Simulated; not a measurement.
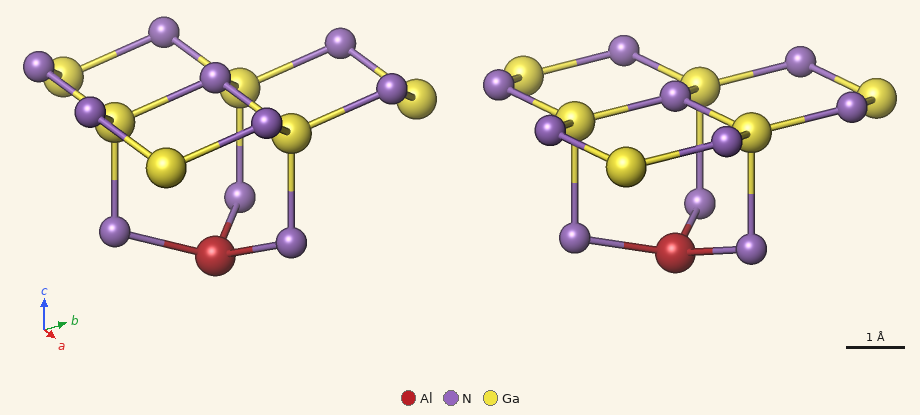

Two geometries of a slab of composition AlGaN$_{2}$ (cut from the P3m1 phase), drawn at one scale. One is the start of a relaxation, the other its converged end. A ball-and-stick model of the atoms within 4.2 Å of the atom that moves most (axes of the 2 × 3 repeat of the cell, outlined in the plane, without the vacuum), seen slightly off an axis.

Level of theory: DFT PBEsol, scalar-relativistic, plane waves, PAW. Settings: plane-wave cutoff 420 eV; k-point mesh 9 × 9 × 1; occupations gaussian; smearing width 0.05 eV; no spin polarisation; dipole correction; atoms relaxed in a fixed cell; force threshold 0.02 eV/Å; at most 60 steps.

Which of the two is the end point?

Answer. The right one is the relaxed one. Case: (0 0 1) slab, atoms relaxed. The slab is the (0 0 1) face of AlGaN2. After 6 accepted moves (7 points after the start) the energy has fallen by 0.378 eV per cell of the calculation. The largest force component goes from 1.9 to 0.012 eV/Å. 1 step only repeated the SCF at the same geometry. The atom that moves furthest relative to the layer's centre is an N atom (0.33 Å along the normal (−c)). Largest moves by element: N 0.33 Å, Ga 0.11 Å, Al 0.09 Å. The lattice vectors keep their values. Near-neighbour distances that change, for instance: Ga–N 1.960 → 2.089 Å, Ga–N 1.934 → 1.844 Å, Al–N 1.906 → 1.862 Å. Bond angles that change, for instance: N–Ga–N 110.0° → 99.9°, N–Ga–N 108.9° → 117.1°, Ga–N–Ga 108.9° → 117.1°. The run may lie on a higher electronic state than the lowest, so the end point isn't shown to be the ground-state structure.

Time and hardware: the PBEsol relaxation behind this (12 atoms in its input) took 3.8 min of wall time on one thread of AMD EPYC 7R43 (Zen 3), with a peak memory of 0.68 GiB. Launch command: `dft run input.yaml --threads 1 --pin off --max-ram 2560MiB --backend cpu --events-out ev --progress --plain --runs-dir out`. The host was shared, and the program was a development build.
